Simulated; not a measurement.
**Single-point calculation of Ti12H (part 2 of 2)**

Ti12H (slab, 13 atoms in the cell); DFT, PBEsol, plane waves, PAW, no spin polarisation; cutoff 420 eV, 10×4×1 k-mesh, Fermi–Dirac smearing of 2 eV. The structure derives from a Materials Project entry. Some settings of this run were made unusual or wrong on purpose.

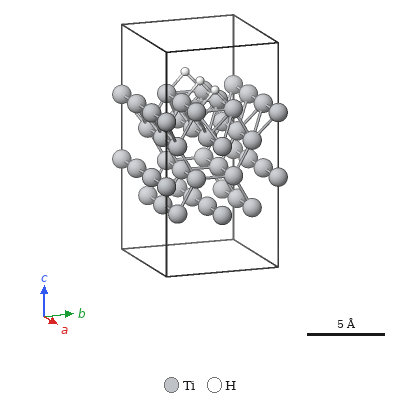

*The input geometry (ball-and-stick view of the 3 × 1 repeat of the cell, with the vacuum cut short, seen slightly off an axis).*

Output, continued:
```
  k-point 1: bands = ["-55.1472", "-55.1134", "-55.0949", "-55.0593", "-55.0453", "-55.0088", "-54.9898", "-54.9667", "-54.9402", "-54.9306", ... 110 levels left out ..., "6.0059", "6.4151", "6.4279", "6.5395", "7.5639", "7.6233", "7.7548", "7.9176", "7.9765", "8.3056", "8.5177", "9.0073", "9.3861", "9.4529", "9.5577", "10.2551", "10.2700", "10.4845", "10.5466", "10.6600", "10.9426", "11.0961", "11.3791", "11.6256", "11.7168", "11.8785", "12.1658", "12.2313", "12.4762",
      "12.6303", "12.7877", "12.8760", "13.1492", "13.3606", "13.6018", "13.9484", "14.0497", "14.2535", "14.3483", "14.3902", "14.5144", "14.6213", "14.6667", "14.9556", "14.9963", "15.1472", "15.4011", "15.5328", "15.6278", "15.6944", "16.0666", "16.2491", "16.3357", "16.4219", "16.5785", "16.7986", "17.0845", "17.2067", "17.2758", "17.3713", "17.5747", "17.5836", "17.7824", "17.8246", "18.1006", "18.3216", "18.5510", "18.5881", "18.6455",
      "18.7617", "18.9499", "19.1118", "19.3293", "19.3432", "19.5714", "19.6582", "19.6888", "19.7422", "19.8914", "19.9585", "19.9952", "20.0681", "20.1228", "20.2263", "20.3022", "20.3940", "20.4740", "20.8951", "21.0711", "21.1943", "21.3304", "21.4177", "21.4972", "21.5211", "21.5448", "21.7521", "21.9181", "22.1043", "22.2463", "22.2598", "22.3134", "22.5787", "22.7155", "22.8024", "22.9207", "22.9777", "23.1174", "23.3023", "23.3299",
      "23.5036", "23.6690", "23.8682", "24.0101", "24.0539", "24.1650", "24.2433", "24.2668", "24.4950", "24.6355", "24.6575", "24.7791", "24.8047", "25.0419", "25.1225", "25.1422", "25.1911", "25.3497", "25.4715", "25.5772", "25.5954", "25.6170", "25.7203", "25.9282", "26.0403", "26.1076", "26.1728", "26.2389", "26.2910", "26.3077", "26.4778", "26.5390", "26.7195", "26.8143", "26.8645", "26.9485", "26.9782", "26.9841", "27.0517", "27.2028",
      "27.2880", "27.3348", "27.4089", "27.5015", "27.6632", "27.6847", "27.7278", "27.7766", "27.9132", "27.9240", "28.0940", "28.1469", "28.2514", "28.4059", "28.5020", "28.5437", "28.5669", "28.7230", "28.8080", "28.8891", "28.8962", "29.0031", "29.0882", "29.1292", "29.1634", "29.2274", "29.2460", "29.3279", "29.3484", "29.5905", "29.7530", "29.8910", "29.9473", "30.0583", "30.1648", "30.1673", "30.1776", "30.2741", "30.2874", "30.3658",
      "30.4135", "30.5340", "30.5849", "30.8092", "30.8211", "30.8677", "30.9163", "30.9226", "31.1765", "31.2148", "31.2855"]
  k-point 2: bands = ["-55.1319", "-55.1174", "-55.0930", "-55.0876", "-55.0410", "-54.9949", "-54.9924", "-54.9728", "-54.9388", "-54.9314", ... 110 levels left out ..., "5.7365", "5.7537", "6.8960", "6.9114", "7.0774", "7.0861", "7.4042", "7.4825", "8.2270", "8.2294", "8.3715", "8.7382", "8.7888", "9.7152", "9.8909", "9.9077", "10.2624", "10.4403", "10.5208", "10.6262", "11.5280", "11.6411", "11.8120", "11.9808", "12.1516", "12.2125", "12.2600", "12.4294", "12.6092",
      "12.7903", "13.0758", "13.1011", "13.1978", "13.2212", "13.3853", "13.9062", "13.9335", "14.0186", "14.0202", "14.4336", "14.5172", "14.6385", "14.7149", "14.9134", "15.0235", "15.0361", "15.0530", "15.2544", "15.3811", "15.6325", "15.7116", "15.9572", "16.2028", "16.3791", "16.4887", "16.6074", "16.6495", "16.9206", "17.0362", "17.0527", "17.0938", "17.3471", "17.6263", "17.9419", "18.1232", "18.2405", "18.2605", "18.3130", "18.4925",
      "18.6389", "18.6928", "18.9569", "19.1887", "19.6601", "19.7061", "19.8585", "19.9271", "20.1626", "20.1979", "20.2437", "20.4158", "20.4392", "20.4637", "20.6455", "20.9051", "20.9542", "21.0315", "21.1270", "21.2005", "21.2955", "21.5668", "21.5862", "21.9093", "21.9183", "21.9844", "22.0213", "22.1747", "22.2046", "22.3620", "22.5811", "22.6053", "22.6488", "22.7073", "23.0436", "23.1016", "23.1155", "23.2595", "23.3687", "23.3697",
      "23.4596", "23.4912", "23.4952", "23.8481", "23.8512", "23.9335", "23.9393", "24.0339", "24.2259", "24.2986", "24.5253", "24.7731", "24.7807", "24.8728", "24.8819", "24.9494", "25.0581", "25.2386", "25.3821", "25.3825", "25.6003", "25.6700", "25.7593", "25.8542", "25.9105", "26.1253", "26.2339", "26.3253", "26.3389", "26.3651", "26.3680", "26.3963", "26.4176", "26.4245", "26.4883", "26.5211", "26.6074", "26.6152", "26.7052", "26.7550",
      "26.7832", "27.0130", "27.0684", "27.3770", "27.5044", "27.5714", "27.5776", "27.5816", "27.6775", "27.7011", "27.7564", "27.9650", "28.1578", "28.5254", "28.5340", "28.6485", "28.7029", "28.7111", "28.7548", "28.7866", "28.9529", "29.1054", "29.1193", "29.1446", "29.2039", "29.2282", "29.2957", "29.7229", "29.7279", "29.7742", "29.9098", "29.9951", "30.0370", "30.1184", "30.1639", "30.2788", "30.3399", "30.3454", "30.3807", "30.3914",
      "30.4002", "30.8417", "30.8998", "30.9114", "30.9937", "31.0165", "31.0363", "31.0685", "31.1548", "31.2163", "31.5068"]
  k-point 17: bands = ["-55.0551", "-55.0201", "-55.0086", "-54.9972", "-54.9760", "-54.9535", "-54.9203", "-54.8982", "-54.8874", "-54.8853", ... 110 levels left out ..., "8.0336", "8.1096", "8.8975", "8.9309", "9.1135", "9.2256", "9.3029", "9.3168", "9.4772", "9.5129", "9.6031", "9.6811", "9.7213", "9.9117", "9.9174", "10.1256", "10.6133", "10.9643", "11.2305", "11.2559", "11.2722", "11.4867", "11.5260", "11.5332", "11.6640", "11.8464", "11.9017", "11.9111", "12.0345",
      "12.1209", "12.2415", "12.3049", "12.6184", "12.7064", "12.7578", "12.8113", "12.9272", "13.0013", "13.1190", "13.1727", "13.5320", "13.6893", "13.7686", "13.9232", "14.2305", "14.2603", "14.3126", "14.4616", "14.4683", "14.5209", "15.0070", "15.0939", "15.3803", "15.4066", "15.8378", "15.8590", "15.8857", "16.0302", "16.1142", "16.1596", "16.2516", "16.3084", "16.5470", "16.7293", "16.7327", "16.7494", "16.8756", "16.9829", "16.9910",
      "17.0237", "17.0522", "17.0636", "17.0819", "17.1842", "17.3485", "17.4650", "17.4846", "17.5065", "17.6698", "17.7627", "17.9570", "18.0452", "18.3175", "18.4513", "18.4651", "18.6336", "18.6622", "18.6824", "18.6920", "18.8053", "18.9461", "19.0329", "19.1759", "19.5050", "19.5723", "19.6892", "19.8777", "19.9169", "19.9614", "20.1350", "20.1628", "20.4312", "20.4465", "20.5775", "20.6559", "20.9248", "20.9739", "21.0007", "21.0747",
      "21.2036", "21.3366", "21.3761", "21.4565", "21.5429", "21.6691", "21.7722", "21.9151", "21.9843", "22.1334", "22.1759", "22.4007", "22.4971", "22.5206", "22.5237", "22.6548", "22.7426", "23.0504", "23.4234", "23.7568", "23.8335", "24.1133", "24.1262", "24.1957", "24.2111", "24.2853", "24.3709", "25.0097", "25.1159", "25.1259", "25.1465", "25.2011", "25.3843", "25.3889", "25.4574", "25.4821", "25.7417", "25.7607", "25.8770", "26.1025",
      "26.1752", "26.2372", "26.3537", "26.3802", "26.4101", "26.8516", "26.8613", "26.9639", "27.0535", "27.1200", "27.1342", "27.1922", "27.2378", "27.2766", "27.3465", "27.7781", "27.8220", "27.8498", "27.9280", "28.0702", "28.1328", "28.3826", "28.4086", "28.5129", "28.5378", "28.5778", "28.6583", "28.6894", "28.8142", "29.0044", "29.1029", "29.2339", "29.2435", "29.2737", "29.3638", "29.7975", "29.8173", "29.9096", "29.9369", "29.9629",
      "30.0485", "30.3177", "30.4797", "30.5173", "30.5192", "30.6700", "30.7519", "30.9722", "31.1840", "31.2175", "31.2713"]
```

This output came from the following input.

Input file:
```yaml
crystal:
  lattice:
    - [2.7987936508, 0.0, 0.0]
    - [0.0, 7.8207117913, 0.0]
    - [0.0, 0.0, 25.7729350869]
  atoms:
    - { symbol: Ti, position: [0.0, 0.5, 0.3298033372] }
    - { symbol: Ti, position: [0.5, 0.1666666667, 0.3298033372] }
    - { symbol: Ti, position: [0.5, 0.8333333333, 0.3298033372] }
    - { symbol: Ti, position: [0.0, 0.0, 0.4174008506] }
    - { symbol: Ti, position: [0.5, 0.6666666667, 0.4174008506] }
    - { symbol: Ti, position: [0.5, 0.3333333333, 0.4174008506] }
    - { symbol: Ti, position: [0.0, 0.500105674, 0.5100731599] }
    - { symbol: Ti, position: [0.5, 0.165726932, 0.506265658] }
    - { symbol: Ti, position: [0.5, 0.8343032828, 0.5063113705] }
    - { symbol: Ti, position: [0.0, 8.03882e-05, 0.5866060656] }
    - { symbol: Ti, position: [0.5, 0.664719564, 0.5927288123] }
    - { symbol: Ti, position: [0.5, 0.3353596382, 0.5926784521] }
    - { symbol: H, position: [0.5, 0.4999697102, 0.6458427779] }
basis:
  ecutwfc: 420
kpoints:
  mp_grid: { grid: [10, 4, 1] }
hamiltonian:
  xc: pbesol
scf:
  occupations: { method: fermi_dirac, width: 2.0 }
  max_iter: 50
output:
  forces: true
  eigenvalues: true
efield:
  axis: 3
  dipole_correction: true
  ramp_width: 0.04
```

Run as:
```bash
dft run input.yaml --threads 2 --pin off --max-ram 5120MiB --backend cpu --events-out ev --progress --plain --runs-dir out
```

What the run reported:

| quantity | value |
| --- | --- |
| outcome | converged |
| electrons treated | 145 |
| free energy | −29791.6945 eV |
| Fermi energy | −0.026 eV |
| gap on the k-point mesh | none (metallic) |
| largest force (length of the vector) | 2.512 eV/Å |
| hardware | 2 threads of Intel Xeon @ 2.70GHz, 189 GiB of memory available, shared host |
| wall time | 4.5 min (CPU time 8.8 min) |
| peak memory | 3.7 GiB |

What went wrong:

A setting was made wrong on purpose: a smearing of electronvolts (`scf.occupations`). So wide a smearing fills empty bands and washes out gaps and moments. The program still converged; that alone doesn't make its numbers results for the intended system. The program warns: the density in the vacuum is higher than it should be, so vacuum levels may be off.
